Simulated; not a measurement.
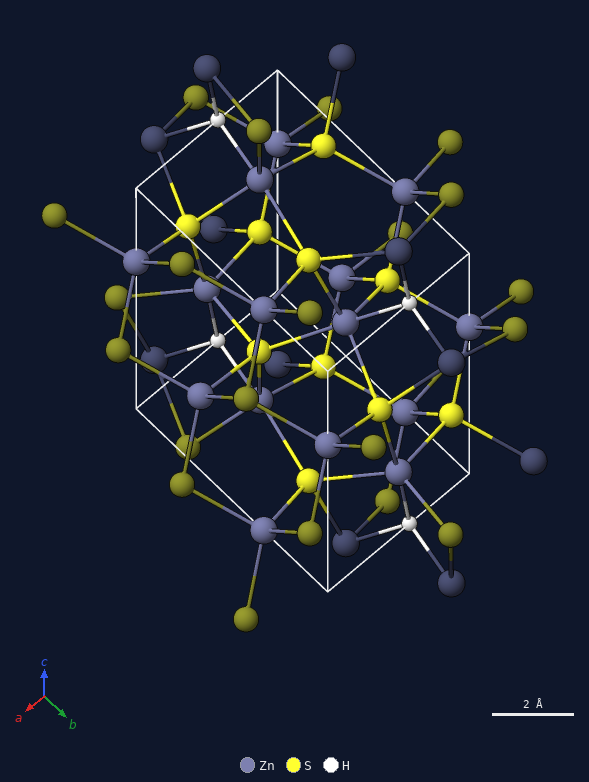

*The structure as given in the input (ball-and-stick view of the cell of the calculation, seen at an oblique angle; neighbours outside the cell are drawn fainter). An atom can appear more than once, as a periodic image.*

## Run report: Zn6HS6 (charge −1), nudged elastic band (part 1 of 2)

Zn6HS6 (defect cell, 13 atoms in the cell, total charge −1), computed with DFT PBE, scalar-relativistic, plane waves, PAW, no spin polarisation.

The structure derives from a Materials Project entry. It belongs to a series of runs on one base structure; here: climbing-image band for the jump of H by 3.15 A.

Log:
```
Warning: neb: disabling space-group detection — the band's intermediate images generally break the endpoint symmetry, so no spatial operation reduces the k-mesh or symmetrises the density, except that a semilocal band can use its path's symmetry ahead of convergence; time reversal is kept, so that k and −k are solved as one point where they differ and the mesh holds both, and exact exchange and, on two spinor components, a DFT+U term hold to it where the run has them: on two components no moment then forms, and a state that bears one, which a typed moment (crystal.atoms[].spin; refused beside efield: under a hybrid functional) reaches, can lie lower, under hf by electronvolts; crystal.symmetry.detect: false (a key that needs symmetry detection or time reversal refuses this as the deck is read) with time_reversal: false beside it drops time reversal too
Engine: dft, x86_64-unknown-linux-gnu
Pseudopotentials: kind: paw
Pseudopotential: Zn, paw, valence charge 12, recommended cutoff 420 eV (normal), Zn.paw
Pseudopotential: S, paw, valence charge 6, recommended cutoff 420 eV (normal), S.paw
Pseudopotential: H, paw, valence charge 1, recommended cutoff 420 eV (normal), H.paw
Functional definition: PBE
  parameter kappa = 0.804
  parameter beta = 0.06672455060314922
  exchange = pbe_x(kappa = kappa, mu = beta*pi^2/3)
  correlation = pbe_c(beta = beta)
parallel-image band execution: 4 concurrent image workers
NEB image 0
Crystal: 13 atoms, lattice volume = 242.044 Å³
Basis set: ecut = 420 eV, 4737 PW (Γ), exchange–correlation on 90×90×90 points (8 copies of the dense FFT grid, shifted against one another)
Bands: 68, of which v1, the nominal top of the filled ones, is band 55 counted from 1 (54 counted from 0)
Symmetry: 1 space group operations
k-points: 8
Non-local potential: Zn, projectors of the file, l = 0: 2, l = 1: 2, l = 2: 3, l = 3: 1
Non-local potential: S, projectors of the file, l = 0: 2, l = 1: 2, l = 2: 2
Non-local potential: H, projectors of the file, l = 0: 2, l = 1: 1
PAW form: soft (Blöchl's): semilocal exchange-correlation on the pseudo side does not see the compensation charge
PAW one-centre angular grid: Zn, 590 points (default); XC on 64 Gauss nodes
PAW one-centre angular grid: S, 110 points (default); XC on 64 Gauss nodes
PAW one-centre angular grid: H, 110 points (default); XC on 64 Gauss nodes
Initial density: superposition of atomic densities (neutral atoms scaled as one to the charged cell's electrons: chi_scale 0, normalization atom), corrected by the library's trained network
Initial wavefunctions: pseudopotential atomic-orbital guess
Functional: x = pbe(κ = 0.804, μ = 0.2195149727645171), c = pbe(β = 0.06672455060314922)
SCF iter   1: F=—  HF=-25344.611691 eV  |F-HF|=—  |Δ(HF+E_count)|=         —  Δρ=4.21e-2  dr2=2.97e0  ethr=1.77e-3  ⟨swp⟩=7.9  Hψ=2506  notcnv=0  defer=9
preconditioner: auto → Resta (q_TF=auto, 2.392 Å⁻¹)  ε∞=7.4  [insulator: Δε(μ)=1.533 eV  Ē_g=9.928 eV  σ=0.020 eV  W_gap=1.00  n_scr=58 (ndim 8)  ℏωp=25.0 eV  f_vac=0.039  D(μ)=0.00/eV (n_scr^D=0)  ε∞_Penn≈7.4]
SCF iter   2: F=—  HF=-25343.786829 eV  |F-HF|=—  |Δ(HF+E_count)|=   8.25e-1  Δρ=6.22e-3  dr2=9.50e-2  ethr=1.77e-3  ⟨swp⟩=2.0  Hψ=1083  notcnv=0  defer=45
SCF iter   3: F=—  HF=-25343.618288 eV  |F-HF|=—  |Δ(HF+E_count)|=   1.69e-1  Δρ=5.92e-3  dr2=1.16e-1  ethr=8.64e-5  ⟨swp⟩=2.0  Hψ=1083  notcnv=0  defer=45
SCF iter   4: F=—  HF=-25343.590070 eV  |F-HF|=—  |Δ(HF+E_count)|=   2.82e-2  Δρ=1.55e-3  dr2=1.36e-2  ethr=8.64e-5  ⟨swp⟩=2.0  Hψ=950  notcnv=0  defer=45
SCF iter   5: F=—  HF=-25343.595945 eV  |F-HF|=—  |Δ(HF+E_count)|=   5.87e-3  Δρ=1.10e-3  dr2=2.78e-3  ethr=1.24e-5  ⟨swp⟩=2.0  Hψ=1083  notcnv=0  defer=45
SCF iter   6: F=—  HF=-25343.594990 eV  |F-HF|=—  |Δ(HF+E_count)|=   9.55e-4  Δρ=3.21e-4  dr2=3.67e-4  ethr=2.53e-6  ⟨swp⟩=2.0  Hψ=948  notcnv=0  defer=45
SCF iter   7: F=—  HF=-25343.595048 eV  |F-HF|=—  |Δ(HF+E_count)|=   5.80e-5  Δρ=1.36e-4  dr2=8.82e-5  ethr=3.34e-7  ⟨swp⟩=2.0  Hψ=891  notcnv=0  defer=45
SCF iter   8: F=—  HF=-25343.594828 eV  |F-HF|=—  |Δ(HF+E_count)|=   2.20e-4  Δρ=3.90e-5  dr2=4.81e-6  ethr=8.02e-8  ⟨swp⟩=2.0  Hψ=929  notcnv=0  defer=45
SCF iter   9: F=—  HF=-25343.594832 eV  |F-HF|=—  |Δ(HF+E_count)|=   3.88e-6  Δρ=1.12e-5  dr2=3.11e-7  ethr=4.37e-9  ⟨swp⟩=2.0  Hψ=939  notcnv=0  defer=45
SCF iter  10: F=—  HF=-25343.594832 eV  |F-HF|=—  |Δ(HF+E_count)|=   4.28e-7  Δρ=1.20e-5  dr2=2.02e-7  ethr=9.09e-11  ⟨swp⟩=4.2  Hψ=1898  notcnv=0
SCF iter  11: F=-25343.594832 eV  HF=-25343.594832 eV  |F-HF|=5.37e-8  |Δ(HF+E_count)|=   9.61e-8  Δρ=4.32e-6  dr2=2.67e-8  ethr=9.09e-11  ⟨swp⟩=3.0  Hψ=1983  notcnv=0
SCF 1 converged in 11 iterations: F = -25343.594832 eV  dr2 = 2.67e-8
  greatest PAW one-centre occupation: 0.987 electrons in one spin orbital (limit 2), on the Zn atom at site 5 (counted from 0), in its partial waves of l = 2
NSCF: frozen V_eff on 8 k-points
NEB image 6
SCF iter   1: F=—  HF=-25344.611288 eV  |F-HF|=—  |Δ(HF+E_count)|=         —  Δρ=4.21e-2  dr2=2.97e0  ethr=1.77e-3  ⟨swp⟩=8.2  Hψ=2534  notcnv=0  defer=6
SCF iter   2: F=—  HF=-25343.786480 eV  |F-HF|=—  |Δ(HF+E_count)|=   8.25e-1  Δρ=6.22e-3  dr2=9.51e-2  ethr=1.77e-3  ⟨swp⟩=2.0  Hψ=1083  notcnv=0  defer=45
SCF iter   3: F=—  HF=-25343.617941 eV  |F-HF|=—  |Δ(HF+E_count)|=   1.69e-1  Δρ=5.92e-3  dr2=1.16e-1  ethr=8.65e-5  ⟨swp⟩=2.0  Hψ=1083  notcnv=0  defer=45
SCF iter   4: F=—  HF=-25343.589710 eV  |F-HF|=—  |Δ(HF+E_count)|=   2.82e-2  Δρ=1.55e-3  dr2=1.36e-2  ethr=8.65e-5  ⟨swp⟩=2.0  Hψ=950  notcnv=0  defer=45
SCF iter   5: F=—  HF=-25343.595582 eV  |F-HF|=—  |Δ(HF+E_count)|=   5.87e-3  Δρ=1.10e-3  dr2=2.79e-3  ethr=1.24e-5  ⟨swp⟩=2.0  Hψ=1083  notcnv=0  defer=45
SCF iter   6: F=—  HF=-25343.594622 eV  |F-HF|=—  |Δ(HF+E_count)|=   9.60e-4  Δρ=3.21e-4  dr2=3.68e-4  ethr=2.54e-6  ⟨swp⟩=2.0  Hψ=948  notcnv=0  defer=45
SCF iter   7: F=—  HF=-25343.594684 eV  |F-HF|=—  |Δ(HF+E_count)|=   6.24e-5  Δρ=1.36e-4  dr2=8.81e-5  ethr=3.34e-7  ⟨swp⟩=2.0  Hψ=891  notcnv=0  defer=45
SCF iter   8: F=—  HF=-25343.594828 eV  |F-HF|=—  |Δ(HF+E_count)|=   1.43e-4  Δρ=3.91e-5  dr2=4.83e-6  ethr=8.01e-8  ⟨swp⟩=2.0  Hψ=929  notcnv=0  defer=45
SCF iter   9: F=—  HF=-25343.594832 eV  |F-HF|=—  |Δ(HF+E_count)|=   3.87e-6  Δρ=1.05e-5  dr2=2.90e-7  ethr=4.39e-9  ⟨swp⟩=2.0  Hψ=939  notcnv=0  defer=45
SCF iter  10: F=-25343.594832 eV  HF=-25343.594832 eV  |F-HF|=1.09e-7  |Δ(HF+E_count)|=   3.57e-7  Δρ=6.53e-6  dr2=6.45e-8  ethr=9.09e-11  ⟨swp⟩=4.0  Hψ=1889  notcnv=0
SCF 2 converged in 10 iterations: F = -25343.594832 eV  dr2 = 6.45e-8
[... from here on the iterations of each SCF are left out, up to the last one ...]
NSCF: frozen V_eff on 8 k-points
NEB end point (image 0): max|allowed force component| = 2.508e-3 eV/Å (the criterion of neb.relax_end_points is 1.000e-2)
NEB end point (image 6): max|allowed force component| = 2.504e-3 eV/Å (the criterion of neb.relax_end_points is 1.000e-2)
NEB image 1
preconditioner: auto → Resta (q_TF=auto, 2.392 Å⁻¹)  ε∞=7.4  [insulator: Δε(μ)=1.419 eV  Ē_g=9.891 eV  σ=0.020 eV  W_gap=1.00  n_scr=58 (ndim 8)  ℏωp=25.0 eV  f_vac=0.038  D(μ)=0.00/eV (n_scr^D=0)  ε∞_Penn≈7.4]
SCF 3 converged in 11 iterations: F = -25343.263801 eV  dr2 = 2.80e-8
NEB image 2
preconditioner: auto → Resta (q_TF=auto, 2.392 Å⁻¹)  ε∞=7.5  [insulator: Δε(μ)=1.146 eV  Ē_g=9.844 eV  σ=0.020 eV  W_gap=1.00  n_scr=58 (ndim 8)  ℏωp=25.0 eV  f_vac=0.035  D(μ)=0.00/eV (n_scr^D=0)  ε∞_Penn≈7.5]
SCF 4 converged in 10 iterations: F = -25342.538914 eV  dr2 = 3.04e-8
NEB image 3
preconditioner: auto → Resta (q_TF=auto, 2.392 Å⁻¹)  ε∞=7.5  [insulator: Δε(μ)=1.036 eV  Ē_g=9.822 eV  σ=0.020 eV  W_gap=1.00  n_scr=58 (ndim 8)  ℏωp=25.0 eV  f_vac=0.033  D(μ)=0.00/eV (n_scr^D=0)  ε∞_Penn≈7.5]
SCF 5 converged in 10 iterations: F = -25342.126912 eV  dr2 = 4.28e-8
NEB image 4
preconditioner: auto → Resta (q_TF=auto, 2.392 Å⁻¹)  ε∞=7.4  [insulator: Δε(μ)=1.104 eV  Ē_g=9.861 eV  σ=0.020 eV  W_gap=1.00  n_scr=58 (ndim 8)  ℏωp=25.0 eV  f_vac=0.033  D(μ)=0.00/eV (n_scr^D=0)  ε∞_Penn≈7.4]
SCF 6 converged in 10 iterations: F = -25342.559375 eV  dr2 = 4.72e-8
NEB image 5
preconditioner: auto → Resta (q_TF=auto, 2.392 Å⁻¹)  ε∞=7.4  [insulator: Δε(μ)=1.313 eV  Ē_g=9.917 eV  σ=0.020 eV  W_gap=1.00  n_scr=58 (ndim 8)  ℏωp=25.0 eV  f_vac=0.037  D(μ)=0.00/eV (n_scr^D=0)  ε∞_Penn≈7.4]
SCF 7 converged in 10 iterations: F = -25343.279583 eV  dr2 = 3.42e-8
NEB iter   1: max|band force component| = 1.118e0 eV/Å  barrier→ = 1.4679 eV  barrier← = 1.4679 eV  Δτ_max = 0.1356 Å  (72 SCF iters)
NEB image 1
Initial density: handed on by an earlier stage of this run
Initial wavefunctions: those handed on with the density
preconditioner: auto → Resta (q_TF=auto, 2.392 Å⁻¹)  ε∞=6.6  [insulator: Δε(μ)=1.162 eV  Ē_g=10.618 eV  σ=0.020 eV  W_gap=1.00  n_scr=58 (ndim 8)  ℏωp=25.0 eV  f_vac=0.031  D(μ)=0.00/eV (n_scr^D=0)  ε∞_Penn≈6.6]
SCF 8 converged in 9 iterations: F = -25343.311317 eV  dr2 = 1.35e-8
NEB image 2
preconditioner: auto → Resta (q_TF=auto, 2.392 Å⁻¹)  ε∞=6.6  [insulator: Δε(μ)=0.936 eV  Ē_g=10.586 eV  σ=0.020 eV  W_gap=1.00  n_scr=58 (ndim 8)  ℏωp=25.0 eV  f_vac=0.028  D(μ)=0.00/eV (n_scr^D=0)  ε∞_Penn≈6.6]
SCF 9 converged in 8 iterations: F = -25342.758723 eV  dr2 = 5.60e-8
NEB image 3
preconditioner: auto → Resta (q_TF=auto, 2.392 Å⁻¹)  ε∞=6.6  [insulator: Δε(μ)=0.891 eV  Ē_g=10.547 eV  σ=0.020 eV  W_gap=1.00  n_scr=58 (ndim 8)  ℏωp=25.0 eV  f_vac=0.026  D(μ)=0.00/eV (n_scr^D=0)  ε∞_Penn≈6.6]
SCF 10 converged in 9 iterations: F = -25342.631397 eV  dr2 = 1.48e-8
NEB image 4
preconditioner: auto → Resta (q_TF=auto, 2.392 Å⁻¹)  ε∞=6.6  [insulator: Δε(μ)=1.001 eV  Ē_g=10.553 eV  σ=0.020 eV  W_gap=1.00  n_scr=58 (ndim 8)  ℏωp=25.0 eV  f_vac=0.027  D(μ)=0.00/eV (n_scr^D=0)  ε∞_Penn≈6.6]
SCF 11 converged in 9 iterations: F = -25343.037985 eV  dr2 = 1.90e-8
NEB image 5
preconditioner: auto → Resta (q_TF=auto, 2.392 Å⁻¹)  ε∞=6.6  [insulator: Δε(μ)=1.143 eV  Ē_g=10.602 eV  σ=0.020 eV  W_gap=1.00  n_scr=58 (ndim 8)  ℏωp=25.0 eV  f_vac=0.032  D(μ)=0.00/eV (n_scr^D=0)  ε∞_Penn≈6.6]
SCF 12 converged in 8 iterations: F = -25343.415653 eV  dr2 = 4.84e-8
NEB iter   2: max|band force component| = 4.449e-1 eV/Å  barrier→ = 0.9634 eV  barrier← = 0.9634 eV  CI = image 3  Δτ_max = 0.1798 Å  (43 SCF iters)
[... from here on the SCF iterations and repeated set-up lines of each step are left out, up to the last step ...]
NEB image 1
SCF 13 converged in 7 iterations: F = -25343.370041 eV  dr2 = 3.78e-8
NEB image 2
SCF 14 converged in 8 iterations: F = -25342.869486 eV  dr2 = 6.82e-8
NEB image 3
SCF 15 converged in 9 iterations: F = -25342.640153 eV  dr2 = 4.61e-8
NEB image 4
SCF 16 converged in 9 iterations: F = -25342.994851 eV  dr2 = 2.49e-8
NEB image 5
SCF 17 converged in 7 iterations: F = -25343.403962 eV  dr2 = 7.59e-8
NEB iter   3: max|band force component| = 1.441e-1 eV/Å  barrier→ = 0.9547 eV  barrier← = 0.9547 eV  CI = image 3  Δτ_max = 0.0369 Å  (40 SCF iters)
NEB image 1
SCF 18 converged in 7 iterations: F = -25343.393129 eV  dr2 = 3.32e-8
NEB image 2
SCF 19 converged in 8 iterations: F = -25342.893259 eV  dr2 = 1.08e-8
NEB image 3
SCF 20 converged in 7 iterations: F = -25342.643101 eV  dr2 = 2.03e-8
NEB image 4
SCF 21 converged in 6 iterations: F = -25342.987154 eV  dr2 = 6.86e-8
NEB image 5
SCF 22 converged in 6 iterations: F = -25343.403041 eV  dr2 = 1.26e-8
NEB iter   4: max|band force component| = 9.340e-2 eV/Å  barrier→ = 0.9517 eV  barrier← = 0.9517 eV  CI = image 3  Δτ_max = 0.0150 Å  (34 SCF iters)
NEB image 1
SCF 23 converged in 5 iterations: F = -25343.398805 eV  dr2 = 8.03e-8
NEB image 2
SCF 24 converged in 6 iterations: F = -25342.900247 eV  dr2 = 9.60e-8
NEB image 3
SCF 25 converged in 6 iterations: F = -25342.644558 eV  dr2 = 3.97e-8
NEB image 4
SCF 26 converged in 6 iterations: F = -25342.985694 eV  dr2 = 6.33e-8
NEB image 5
SCF 27 converged in 6 iterations: F = -25343.404809 eV  dr2 = 2.02e-8
NEB iter   5: max|band force component| = 5.090e-2 eV/Å  barrier→ = 0.9503 eV  barrier← = 0.9503 eV  CI = image 3  Δτ_max = 0.0119 Å  (29 SCF iters)
NEB image 1
preconditioner: auto → Resta (q_TF=auto, 2.392 Å⁻¹)  ε∞=6.5  [insulator: Δε(μ)=1.235 eV  Ē_g=10.634 eV  σ=0.020 eV  W_gap=1.00  n_scr=58 (ndim 8)  ℏωp=25.0 eV  f_vac=0.033  D(μ)=0.00/eV (n_scr^D=0)  ε∞_Penn≈6.5]
SCF 28 converged in 6 iterations: F = -25343.405337 eV  dr2 = 2.88e-8
NEB image 2
preconditioner: auto → Resta (q_TF=auto, 2.392 Å⁻¹)  ε∞=6.6  [insulator: Δε(μ)=1.080 eV  Ē_g=10.601 eV  σ=0.020 eV  W_gap=1.00  n_scr=58 (ndim 8)  ℏωp=25.0 eV  f_vac=0.030  D(μ)=0.00/eV (n_scr^D=0)  ε∞_Penn≈6.6]
SCF 29 converged in 5 iterations: F = -25342.905185 eV  dr2 = 7.13e-8
NEB image 3
preconditioner: auto → Resta (q_TF=auto, 2.392 Å⁻¹)  ε∞=6.6  [insulator: Δε(μ)=1.163 eV  Ē_g=10.555 eV  σ=0.020 eV  W_gap=1.00  n_scr=58 (ndim 8)  ℏωp=25.0 eV  f_vac=0.028  D(μ)=0.00/eV (n_scr^D=0)  ε∞_Penn≈6.6]
SCF 30 converged in 6 iterations: F = -25342.645234 eV  dr2 = 1.63e-8
NEB image 4
preconditioner: auto → Resta (q_TF=auto, 2.392 Å⁻¹)  ε∞=6.6  [insulator: Δε(μ)=1.321 eV  Ē_g=10.540 eV  σ=0.020 eV  W_gap=1.00  n_scr=58 (ndim 8)  ℏωp=25.0 eV  f_vac=0.026  D(μ)=0.00/eV (n_scr^D=0)  ε∞_Penn≈6.6]
SCF 31 converged in 6 iterations: F = -25342.983615 eV  dr2 = 8.41e-9
NEB image 5
iter 1 solved again at ethr=1.15e-8 eV; its pass at ethr=3.10e-3 eV (dr2=1.27e-5 eV) is discarded
SCF iter   1: F=—  HF=-25343.404819 eV  |F-HF|=—  |Δ(HF+E_count)|=         —  Δρ=9.98e-5  dr2=1.26e-5  ethr=1.15e-8  ⟨swp⟩=2.8  Hψ=2228  notcnv=0
preconditioner: auto → Resta (q_TF=auto, 2.392 Å⁻¹)  ε∞=6.6  [insulator: Δε(μ)=1.329 eV  Ē_g=10.593 eV  σ=0.020 eV  W_gap=1.00  n_scr=58 (ndim 8)  ℏωp=25.0 eV  f_vac=0.030  D(μ)=0.00/eV (n_scr^D=0)  ε∞_Penn≈6.6]
SCF iter   2: F=—  HF=-25343.404796 eV  |F-HF|=—  |Δ(HF+E_count)|=   2.36e-5  Δρ=5.47e-5  dr2=4.31e-6  ethr=1.14e-8  ⟨swp⟩=1.6  Hψ=549  notcnv=0
SCF iter   3: F=—  HF=-25343.404796 eV  |F-HF|=—  |Δ(HF+E_count)|=   2.68e-7  Δρ=9.08e-6  dr2=2.56e-7  ethr=3.91e-9  ⟨swp⟩=2.8  Hψ=901  notcnv=0
SCF iter   4: F=—  HF=-25343.404796 eV  |F-HF|=—  |Δ(HF+E_count)|=   3.18e-8  Δρ=8.64e-6  dr2=1.20e-7  ethr=9.09e-11  ⟨swp⟩=4.0  Hψ=1858  notcnv=0
SCF iter   5: F=-25343.404796 eV  HF=-25343.404796 eV  |F-HF|=9.91e-9  |Δ(HF+E_count)|=   5.11e-8  Δρ=2.26e-6  dr2=1.37e-8  ethr=9.09e-11  ⟨swp⟩=4.0  Hψ=1828  notcnv=0
SCF 32 converged in 5 iterations: F = -25343.404796 eV  dr2 = 1.37e-8
NEB image 1
NSCF: frozen V_eff on 8 k-points
NEB image 2
NSCF: frozen V_eff on 8 k-points
NEB image 4
NSCF: frozen V_eff on 8 k-points
NEB image 5
NSCF: frozen V_eff on 8 k-points
NEB image 3
NSCF: frozen V_eff on 8 k-points
the band table was solved once a step of the walk had ended and its energy, with any forces and stress, was formed, with the checks that follow a solve (2030 applications of the Hamiltonian). They found nothing against the state; the energy, forces and stress were not computed again (output.eigenvalues in the input reference)
NEB iter   6: max|band force component| = 2.082e-2 eV/Å  barrier→ = 0.9496 eV  barrier← = 0.9496 eV  CI = image 3  Δτ_max = 0.0000 Å  (28 SCF iters)
```

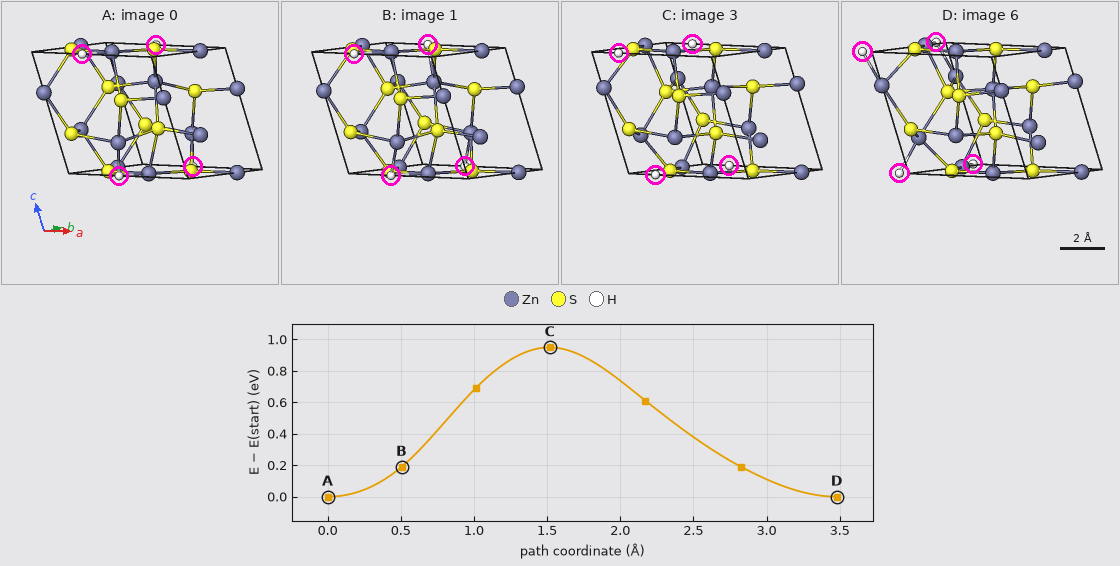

*Images of the last band (counted from 0; ball-and-stick, simulation cell, seen at an oblique angle), with the moving atom and its periodic copies ringed, above the energy along the path; the line is a cubic interpolation that uses the forces.*

The highest image is number 3, 0.950 eV above the start and 0.950 eV above the end (the climbing image); start and end have the same energy. The path is 3.48 Å long, and H13 moves most (3.15 Å). The band converged in 6 iterations.

```
SCF converged after 6 iterations
Free energy (F): -25342.645234 eV
Harris-Foulkes:  -25342.645234 eV  (|F-HF|=5.36e-9)
Internal energy: -25342.645234 eV  (E = F + TS)
E sigma→0 (E₀):  -25342.645234 eV
Fermi energy:    7.403433 eV
--- Per-component energies (eV) ---
  E_band       = 24.180603
  E_kinetic    = 1452.018191
  E_local      = -12337.139663  (includes V_loc(G=0)·N_el)
  E_nonlocal   = 3864.193358
  E_hartree    = 5161.885272
  E_xc         = -1422.413815
  E_vxc        = -858.039678  (∫ρ·V_xc dr)
  E_paw        = -14575.327174  (= ΣΔE_a)
  E_vpaw       = -2420.627176  (= ΣTr[D̂ρ^β])
  E_aug_tail   = -0.003281  (compensation charges beyond the density's cutoff)
  E_ewald      = -7485.858122
  E_smearing   = -0.000000  (= −TS)
  E_closure    = -0.000000  (closes the sum)
  E_deformation_potential = -11.706481  (in the stress; not in F)
  Σ components = -25342.645234   (vs F -25342.645234, Δ=0.00e0)
--- Forces (eV/Å), atoms counted from 1 ---
  atom   1  Zn     0.00758707     0.00437962    -0.00097215
  atom   2  Zn    -0.00757451     0.00437537    -0.00098224
  atom   3  Zn    -0.00000177    -0.00874071    -0.00096810
  atom   4  Zn    -0.00000207    -0.00529208    -0.01663580
  atom   5  Zn    -0.00456891     0.00262605    -0.01662165
  atom   6  Zn     0.00455622     0.00262191    -0.01661146
  atom   7  S      0.00076577     0.00044921     0.00327552
  atom   8  S     -0.00075990     0.00044627     0.00328029
  atom   9  S      0.00000183    -0.00087007     0.00327041
  atom  10  S     -0.00000047     0.00877961     0.01526613
  atom  11  S      0.00759839    -0.00438547     0.01526098
  atom  12  S     -0.00760116    -0.00439016     0.01525763
  atom  13  H     -0.00000045     0.00000046    -0.00281420
  max |Σ_I F_I| component: 5.37e-6 eV/Å
--- Band table (eV; the first three rows and the last of 8) ---
```

A run of the PBE path search behind this (13 atoms in its input) took 1.7 min (wall time) on 4 threads of Arm Neoverse V1, with a peak memory of 1.3 GiB. Command: `dft run input.yaml --threads 4 --pin off --max-ram 10240MiB --backend cpu --events-out ev --progress --plain --runs-dir out`. The host was shared with other jobs. The program was a development build.
